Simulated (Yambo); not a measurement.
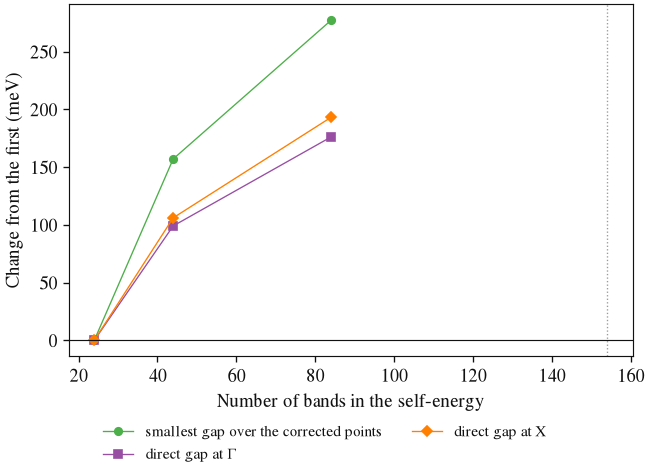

G0W0 gaps of zincblende AlN, space group F-43m, 2 atoms in the primitive cell (cubic a = 4.368 Å) as the number of bands in the self-energy is raised, all else fixed. Method: LDA, PseudoDojo 0.4.1 SR LDA standard, no spin polarisation, no spin-orbit coupling, 6×6×6 k mesh, 1143 eV cutoff, fixed occupations (Yambo).

| number of bands in the self-energy | smallest gap over the corrected points (eV) | direct gap at Γ (eV) | direct gap at X (eV) |
| --- | --- | --- | --- |
| 24 | 4.478 | 5.633 | 6.594 |
| 44 | 4.635 | 5.732 | 6.700 |
| 84 | 4.755 | 5.809 | 6.787 |

**Estimate the values at 154 (dotted line), and the limit.**

Lines in 1/N (N being the number of bands in the self-energy) through the last three points give 4.797 eV for the smallest gap over the corrected points, 5.835 eV for the direct gap at Γ and 6.815 eV for the direct gap at X. The run gives 4.817, 5.845 and 6.830 eV. The same form through the last three runs, this one included, points to 4.89, 5.89 and 6.88 eV in the limit of this setting, but the form missed the last run by 0.02 eV, so that limit is no better.

The usual form of AlN is wurtzite. The settings that aren't varied aren't converged either.

Timing: 4 timed runs behind this (inputs of 2 atoms) took 24 s to 2.3 min of wall time each, on one thread of Intel Xeon 6975P-C (Granite Rapids). The hosts were shared with other jobs. The ground-state runs before Yambo's aren't counted.
